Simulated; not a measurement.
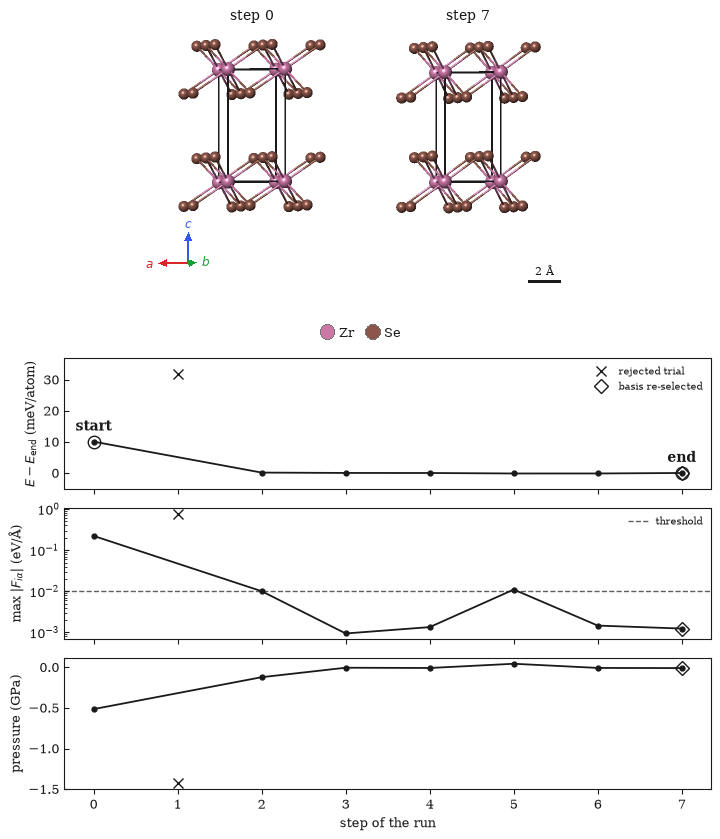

First and last geometry of a relaxation of a crystal of ZrSe$_{2}$ (a generated structure, set up in P-3m1), with the history of the run. A ball-and-stick model of the cell of the calculation, seen from a free direction.

Case: S → Se on all its sites, cell and atoms relaxed.

The calculation used DFT PBE, scalar-relativistic, plane waves, PAW. Set-up: plane-wave cutoff 420 eV; k-point mesh 12 × 12 × 4; occupations gaussian; smearing width 0.02 eV; no spin polarisation; cell and atoms relaxed; force threshold 0.01 eV/Å; at most 60 steps.

### Read the history and describe the run.

It converged. Over 5 accepted moves (7 points after the start) the energy falls by 10.1 meV per atom. The largest force component goes from 0.22 to 0.0012 eV/Å. The pressure goes from −0.52 to −0.01 GPa. The line search rejected the trial step at point 1 of the run, counted from 0. The SCF was repeated once at an unchanged geometry on a basis and grid sized afresh for the cell, which shifted the energy by 0.2 meV per atom at most. The largest moves relative to the cell, 0.10 Å, are those of Se atoms. Zr stays in place. Cell: a = b 3.876 → 3.799 Å (−2.0 %), c 7.108 → 6.915 Å (−2.7 %). Volume −6.6 %. Among the angles between lasting bonds that change: Se–Zr–Se 91.4° → 89.2°, Zr–Se–Zr 91.4° → 89.2°, Se–Zr–Se 88.6° → 90.8°. The space group stays P-3m1 (No. 164).

Limits of the set-up: without a dispersion correction the spacing of layers or molecules that only dispersion holds together is unreliable.

A run of the PBE cell relaxation behind this (3 atoms in its input) took 83 s of wall time on one thread of Intel Xeon Platinum 8375C (Ice Lake), with a peak memory of 0.52 GiB. Command: `dft run input.yaml --threads 1 --pin off --max-ram 2560MiB --backend cpu --events-out ev --progress --plain --runs-dir out`. The host was shared with other jobs. The program was a development build.
